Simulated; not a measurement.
## Single-point calculation, with input and output: LaVO$_{3}$ (part 5 of 5)

Continued. System: LaVO$_{3}$ (Pnma, 20 atoms in the cell). Method: DFT PBE+U, scalar-relativistic, plane waves, PAW, Ueff = 3.25 eV on V d, spin-polarised; cutoff 420 eV, 3×2×3 k-mesh, Gaussian smearing of 0.05 eV, collinear spins. The structure derives from an entry of the Crystallography Open Database.

Log, continued:
```
  k-point 9 ↓: bands = ["-52.6671", "-50.8315", "-50.8013", "-50.7970", "-26.6638", "-26.5647", "-26.2862", "-25.3248", "-25.2627", "-25.2472", "-24.6869", "-24.6668", "-24.6548", "-24.1166", "-24.0776", "-24.0584", "-18.9806", "-18.9787", "-18.9515", "-18.9488", "-6.2776", "-6.2723", "-6.2372", "-6.2368", "-5.6963", "-5.6939", "-5.4103", "-5.4079", "-5.2003", "-5.1974", "-5.0557", "-5.0517", "-2.6714", "-2.6642", "-2.5699", "-2.5686", "-2.3633", "-2.3617", "-2.1516", "-2.1507", "-1.8407", "-1.8394", "-1.6660", "-1.6648", "6.9877", "7.0942", "7.1969", "7.2521", "7.5697", "7.6797", "7.8850", "8.0081", "8.0664", "8.0715", "8.1263", "8.1850", "8.3752", "8.3829", "8.4173", "8.4648", "8.5003", "8.6091", "8.9312", "8.9612", "9.1398", "9.1504", "9.2507", "9.3386", "9.5874", "9.6145", "9.8175", "9.8817", "9.9148", "9.9929", "10.1136", "10.1294", "10.2756", "10.3131", "10.5764", "10.5915", "11.8146", "11.9500", "14.2808", "15.1541", "15.1812", "15.2634", "15.5543", "15.6086", "15.6143", "15.6644", "15.7273", "15.7453", "15.7728", "15.7937", "15.8156", "15.8394", "15.8699", "15.8745", "15.8928", "15.9031", "15.9109", "15.9381", "15.9498", "15.9921", "16.0183", "16.0299", "16.0327", "16.0466"]
Occupation matrices written to [file]
--- Löwdin populations: 20 sites ---
  site symbol       q [e]    m [muB]
     0     La     10.1239     0.0165
     1     La     10.1222     0.0207
     2     La     10.1222     0.0207
     3     La     10.1239     0.0165
     4      V     11.6334     1.9542
     5      V     11.6310     1.9599
     6      V     11.6265     1.9199
     7      V     11.6292    -1.9068
     8      O      6.6932    -0.0011
     9      O      6.6945     0.0114
    10      O      6.6945     0.0114
    11      O      6.6932    -0.0011
    12      O      6.7077    -0.0147
    13      O      6.7077    -0.0140
    14      O      6.7094    -0.0003
    15      O      6.7094     0.0063
    16      O      6.7077    -0.0147
    17      O      6.7077    -0.0140
    18      O      6.7094    -0.0003
    19      O      6.7094     0.0063
  spilling = 0.003238 (of n_electrons = 168.000000)
--- Occupation matrices: 8 shells (run DFT+U table (all-electron-ortho-atomic); ε = 2.00e-2, under-converged) ---
  La0 f_4F: site group Cs (m)
  La0 f_4F up     Tr n = 0.1361  λ = 0.011 0.012 0.015 0.017 0.023 0.028 0.031  [7× z3 0.14 A'(0.57)]
  La0 f_4F dn     Tr n = 0.1308  λ = 0.010 0.012 0.014 0.016 0.022 0.027 0.030  [7× z3 0.14 A'(0.57)]
  La1 f_4F: site group Cs (m)
  La1 f_4F up     Tr n = 0.1375  λ = 0.011 0.012 0.015 0.017 0.023 0.029 0.031  [7× z3 0.14 A'(0.57)]
  La1 f_4F dn     Tr n = 0.1292  λ = 0.011 0.012 0.014 0.016 0.022 0.025 0.030  [7× z3 0.14 A'(0.57)]
  La2 f_4F: site group Cs (m)
  La2 f_4F up     Tr n = 0.1375  λ = 0.011 0.012 0.015 0.017 0.023 0.029 0.031  [7× z3 0.14 A'(0.57)]
  La2 f_4F dn     Tr n = 0.1292  λ = 0.011 0.012 0.014 0.016 0.022 0.025 0.030  [7× z3 0.14 A'(0.57)]
  La3 f_4F: site group Cs (m)
  La3 f_4F up     Tr n = 0.1361  λ = 0.011 0.012 0.015 0.017 0.023 0.028 0.031  [7× z3 0.14 A'(0.57)]
  La3 f_4F dn     Tr n = 0.1308  λ = 0.010 0.012 0.014 0.016 0.022 0.027 0.030  [7× z3 0.14 A'(0.57)]
  V4 d_3D: site group Ci (-1)
  V4 d_3D up     Tr n = 2.6065  λ = 0.152 0.237 0.265 0.972 0.979  [yz 0.55 (T2g 0.98) Ag(1.00) | x2-y2 0.78 (Eg 0.99) Ag(1.00) | xz 0.93 (Eg 0.98) Ag(1.00) | 2× xy 0.48 (T2g 0.99) Ag(1.00)]
  V4 d_3D dn     Tr n = 0.6641  λ = 0.072 0.078 0.098 0.200 0.216  [2× xy 0.45 (T2g 1.00) Ag(1.00) | yz 0.43 (T2g 1.00) Ag(1.00) | 2× xz 0.44 (Eg 1.00) Ag(1.00)]
  V5 d_3D: site group Ci (-1)
  V5 d_3D up     Tr n = 2.6083  λ = 0.154 0.236 0.265 0.973 0.980  [yz 0.58 (T2g 0.97) Ag(1.00) | x2-y2 0.81 (Eg 0.98) Ag(1.00) | xz 0.93 (Eg 0.98) Ag(1.00) | 2× xy 0.49 (T2g 0.99) Ag(1.00)]
  V5 d_3D dn     Tr n = 0.6600  λ = 0.071 0.075 0.098 0.200 0.216  [2× xy 0.45 (T2g 1.00) Ag(1.00) | yz 0.40 (T2g 1.00) Ag(1.00) | 2× xz 0.44 (Eg 1.00) Ag(1.00)]
  V6 d_3D: site group Ci (-1)
  V6 d_3D up     Tr n = 2.5866  λ = 0.132 0.237 0.257 0.976 0.984  [yz 0.62 (T2g 0.99) Ag(1.00) | x2-y2 0.75 (Eg 0.99) Ag(1.00) | xz 0.92 (Eg 0.98) Ag(1.00) | 2× xy 0.49 (T2g 0.99) Ag(1.00)]
  V6 d_3D dn     Tr n = 0.6773  λ = 0.070 0.079 0.108 0.202 0.218  [2× xy 0.47 (T2g 1.00) Ag(1.00) | yz 0.50 (T2g 0.99) Ag(1.00) | 2× xz 0.45 (Eg 0.99) Ag(1.00)]
  V7 d_3D: site group Ci (-1)
  V7 d_3D up     Tr n = 0.6848  λ = 0.073 0.081 0.110 0.200 0.221  [2× xy 0.47 (T2g 1.00) Ag(1.00) | yz 0.39 (T2g 0.99) Ag(1.00) | x2-y2 0.72 (Eg 0.99) Ag(1.00) | xz 0.89 (Eg 0.99) Ag(1.00)]
  V7 d_3D dn     Tr n = 2.5817  λ = 0.129 0.233 0.262 0.975 0.983  [yz 0.43 (T2g 1.00) Ag(1.00) | x2-y2 0.69 (Eg 1.00) Ag(1.00) | xz 0.93 (Eg 0.99) Ag(1.00) | 2× xy 0.48 (T2g 0.99) Ag(1.00)]
  Tr n, λ and their labels are of the run-group-symmetrised matrices; stabiliser: 2 of 16 elements of G0×{1,Θ} (closed), max defect 6.0e-16 at τ = 4.6e-3
```

File populations.tsv:
```
# site	symbol	l	j	q_up	q_dn
# orbitals = lowdin
# n_electrons = 168.000000
# spilling = 0.003238
# projection_atom_La: [Kr 4d10] 4f0 5s2 5p6 5d1 6s2
# projection_atom_V: [Ne] 3s2 3p6 3d3 4s2
# projection_atom_O: [He] 2s2 2p4
0	La	0_5S	-	0.965078	0.964939
0	La	0_6S	-	0.170913	0.170304
0	La	1_5P	-	2.973671	2.973611
0	La	2_5D	-	0.809335	0.799174
0	La	3_4F	-	0.151208	0.145713
1	La	0_5S	-	0.965172	0.964848
1	La	0_6S	-	0.171551	0.169710
1	La	1_5P	-	2.973898	2.973379
1	La	2_5D	-	0.808082	0.798880
1	La	3_4F	-	0.152754	0.143957
2	La	0_5S	-	0.965172	0.964848
2	La	0_6S	-	0.171551	0.169710
2	La	1_5P	-	2.973898	2.973379
2	La	2_5D	-	0.808082	0.798880
2	La	3_4F	-	0.152754	0.143957
3	La	0_5S	-	0.965078	0.964939
3	La	0_6S	-	0.170913	0.170304
3	La	1_5P	-	2.973671	2.973611
3	La	2_5D	-	0.809335	0.799174
3	La	3_4F	-	0.151208	0.145713
4	V	0_3S	-	0.991713	0.991815
4	V	0_4S	-	0.198055	0.185556
4	V	1_3P	-	2.994054	2.993984
4	V	2_3D	-	2.609962	0.668264
5	V	0_3S	-	0.991700	0.991829
5	V	0_4S	-	0.197991	0.185506
5	V	1_3P	-	2.993971	2.994066
5	V	2_3D	-	2.611779	0.664145
6	V	0_3S	-	0.991722	0.991775
6	V	0_4S	-	0.197301	0.186200
6	V	1_3P	-	2.994122	2.993881
6	V	2_3D	-	2.590043	0.681441
7	V	0_3S	-	0.991757	0.991731
7	V	0_4S	-	0.186671	0.196956
7	V	1_3P	-	2.993814	2.994193
7	V	2_3D	-	0.688950	2.585110
8	O	0_2S	-	0.865302	0.865199
8	O	1_2P	-	2.480714	2.481951
9	O	0_2S	-	0.864597	0.865880
9	O	1_2P	-	2.488327	2.475669
10	O	0_2S	-	0.864597	0.865880
10	O	1_2P	-	2.488327	2.475669
11	O	0_2S	-	0.865302	0.865199
11	O	1_2P	-	2.480714	2.481951
12	O	0_2S	-	0.868373	0.869606
12	O	1_2P	-	2.478117	2.491607
13	O	0_2S	-	0.868434	0.869573
13	O	1_2P	-	2.478386	2.491270
14	O	0_2S	-	0.868987	0.868769
14	O	1_2P	-	2.485521	2.486076
15	O	0_2S	-	0.868928	0.868826
15	O	1_2P	-	2.488955	2.482712
16	O	0_2S	-	0.868373	0.869606
16	O	1_2P	-	2.478117	2.491607
17	O	0_2S	-	0.868434	0.869573
17	O	1_2P	-	2.478386	2.491270
18	O	0_2S	-	0.868987	0.868769
18	O	1_2P	-	2.485521	2.486076
19	O	0_2S	-	0.868928	0.868826
19	O	1_2P	-	2.488955	2.482712
```

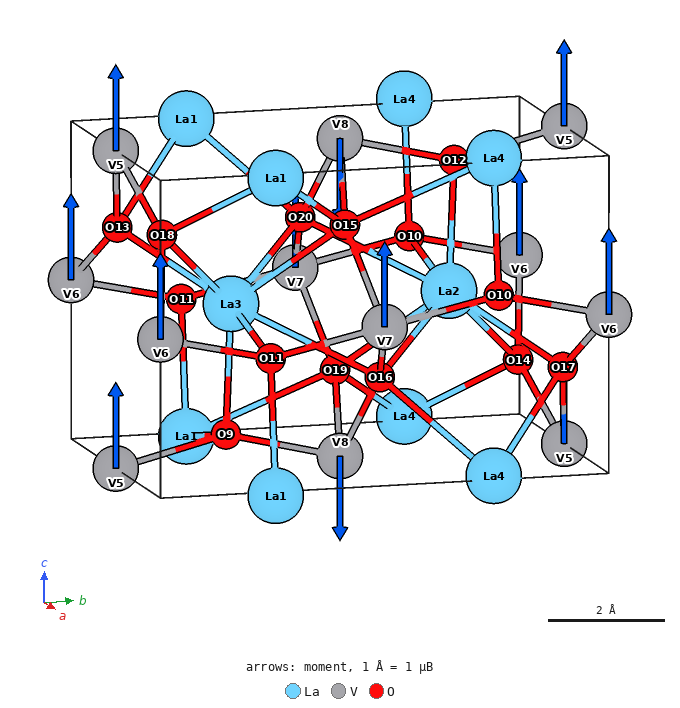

Figure 1. Magnetic moments of the sites as blue arrows (ball-and-stick view of the cell of the calculation, seen slightly off an axis; atoms are numbered from 1 in the order of the input); small moments hardly show. The run is collinear, so the axis drawn is arbitrary. Site moments: V6 (1.54 μB); V5 (1.53 μB); V7 (1.52 μB); V8 (−1.51 μB). They are counted near the atoms and needn't add up to the moment of the cell.

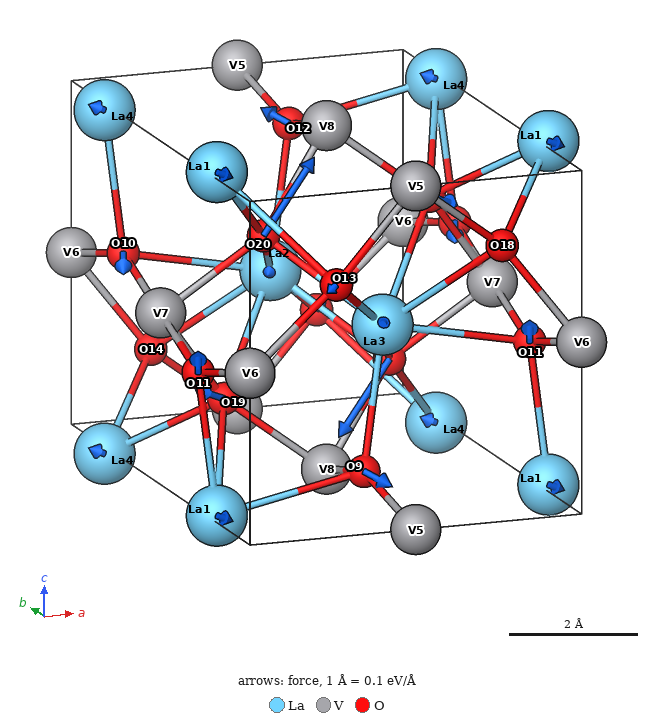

Figure 2. Forces on the atoms as blue arrows (ball-and-stick view of the cell of the calculation, seen slightly off an axis; atoms are numbered from 1 in the order of the input); the smallest are left out. The largest act on O16, O20 (0.15 eV/Å); O15, O19 (0.07 eV/Å); O9, O10, O11, O12 (0.06 eV/Å). The geometry is not a stationary point of this energy.

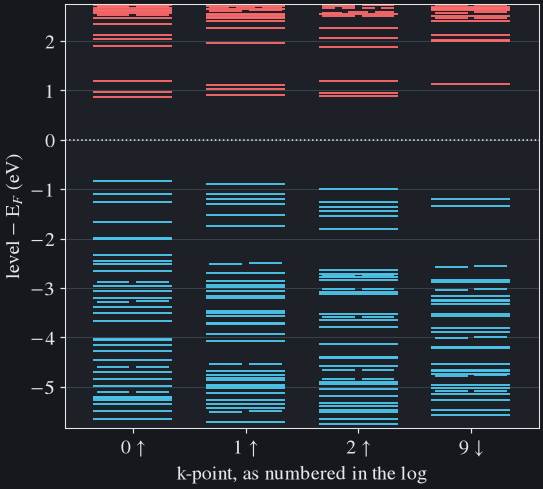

Figure 3. Kohn–Sham levels near the Fermi level (dotted) at the few k-points that the log prints; levels within 0.02 eV of each other stand side by side. Among these points the highest filled and lowest empty levels are 1.69 eV apart; the gap on the full mesh, 1.67 eV, has an edge at a point that isn't printed.

This output came from the following input.

Input file:
```yaml
crystal:
  lattice:
    - [5.5662723679, 0.0, 0.0]
    - [0.0, 8.054837498, 0.0]
    - [0.0, 0.0, 5.5856523845]
  atoms:
    - { symbol: La, position: [0.0346298976, 0.25, 0.9946679025] }
    - { symbol: La, position: [0.4653701024, 0.75, 0.4946679025] }
    - { symbol: La, position: [0.5346298976, 0.25, 0.5053320975] }
    - { symbol: La, position: [0.9653701024, 0.75, 0.0053320975] }
    - { symbol: V, position: [0.5, 0.0, 0.0], spin: 2.0 }
    - { symbol: V, position: [0.0, 0.0, 0.5], spin: 2.0 }
    - { symbol: V, position: [0.0, 0.5, 0.5], spin: 2.0 }
    - { symbol: V, position: [0.5, 0.5, 0.0], spin: -2.0 }
    - { symbol: O, position: [0.4782616068, 0.25, 0.0835351131] }
    - { symbol: O, position: [0.0217383932, 0.75, 0.5835351131] }
    - { symbol: O, position: [0.9782616068, 0.25, 0.4164648869] }
    - { symbol: O, position: [0.5217383932, 0.75, 0.9164648869] }
    - { symbol: O, position: [0.2853388284, 0.0458983318, 0.7150208873] }
    - { symbol: O, position: [0.2146611716, 0.9541016682, 0.2150208873] }
    - { symbol: O, position: [0.7853388284, 0.4541016682, 0.7849791127] }
    - { symbol: O, position: [0.7146611716, 0.5458983318, 0.2849791127] }
    - { symbol: O, position: [0.7146611716, 0.9541016682, 0.2849791127] }
    - { symbol: O, position: [0.7853388284, 0.0458983318, 0.7849791127] }
    - { symbol: O, position: [0.2146611716, 0.5458983318, 0.2150208873] }
    - { symbol: O, position: [0.2853388284, 0.4541016682, 0.7150208873] }
basis:
  ecutwfc: 420
  ecutrho_ratio: 4
kpoints:
  mp_grid: { grid: [3, 2, 3] }
hamiltonian:
  xc: pbe
  hubbard: { sites: [{ species: V, l: d, u_eff: 3.25 }] }
scf:
  occupations: { method: gaussian, width: 0.05 }
output:
  forces: true
  stress: true
  eigenvalues: true
  populations: true
  hubbard: { sites: [{ species: La, l: f }, { species: V, l: d }] }
magnetization:
  spin_polarized: true
```

Launch command:
```bash
dft run input.yaml --threads 8 --pin off --max-ram 22528MiB --backend cpu --events-out ev --progress --plain --runs-dir out
```

Results in brief:

```csv
quantity,value
outcome,converged
space group (tolerance 0.01 Å),Pnma (62)
electrons treated,168
free energy,−43479.2568 eV
Fermi energy,13.152 eV
gap on the k-point mesh,1.67 eV
net moment of the cell,4.00 μB
integrated absolute moment,8.25 μB
pressure,−0.07 GPa
largest force (length of the vector),0.153 eV/Å
hardware,"8 threads of Intel Xeon @ 2.50GHz (Skylake/Cascade Lake), 64 GiB of memory available, shared host"
wall time,3.8 min (CPU time 29 min)
peak memory,2.9 GiB
```

Notes:

The electronic state found may not be the lowest one. Notes on the run: the search outside the symmetry group is no proof of a minimum; another magnetic order may lie lower; no lower state was ruled out.
